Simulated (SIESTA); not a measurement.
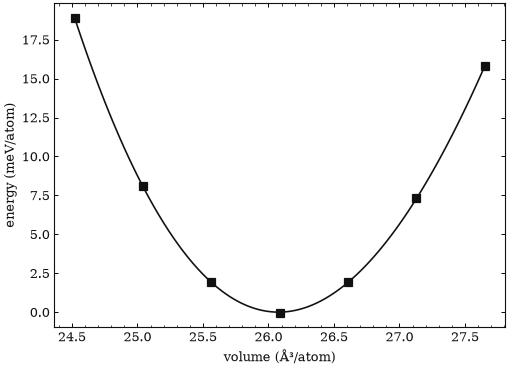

The figure shows the energy against volume for PbS, space group Fm-3m (No. 225).

Structure:
```yaml
crystal:
  lattice:
    - [0.00000, 2.96575, 2.96575]
    - [2.96575, 0.00000, 2.96575]
    - [2.96575, 2.96575, 0.00000]
  atoms:
    - { symbol: Pb, position: [0.00000, 0.00000, 0.00000] }
    - { symbol: S, position: [0.50000, 0.50000, 0.50000] }
```

Calculation (SIESTA 5.4.2): DFT in numerical atomic orbitals with pseudopotentials, no spin polarisation; energies at scaled volumes of the given cell, shape and fractions fixed, counted from the fit's minimum, third-order Birch-Murnaghan fit. Level: PBEsol.

```csv
setting,value
k mesh,8×8×8
occupations,Fermi–Dirac
smearing width,0.05 eV
potentials,"PseudoDojo 0.4 standard, converted to PSML, two zetas on semicore shells"
program settings,"basis DZP, mesh cutoff 500 Ry"
```

This calculation gives: equilibrium volume 26.08 Å³/atom and bulk modulus 58.8 GPa.

Now Pb is replaced by Ba on all its sites, which gives BaS in the same structure. The second calculation uses k mesh 7×7×7. Predict the effect.

The equilibrium volume rises from 26.08 to 32.49 Å³/atom (+25 %) and the bulk modulus falls from 58.8 to 44.2 GPa (−25 %).

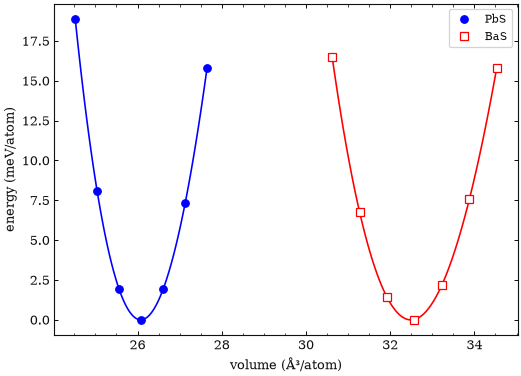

The two results together.

For PbS, limits of the calculation: mulliken charges of long orbitals; spin-orbit coupling left out, heavy elements.

For BaS, limits of the calculation: mulliken charges of long orbitals.

V0 and the bulk modulus come from third-order Birch–Murnaghan fits.

Time and hardware: of two timed runs behind this (PBEsol equation of state; inputs of 2 atoms), the shorter took 1.8 min of wall time and the longer 2.6 min, on one thread of Arm Neoverse V2 or Intel Xeon 6975P-C (Granite Rapids). The hosts were shared, so the times are rough.
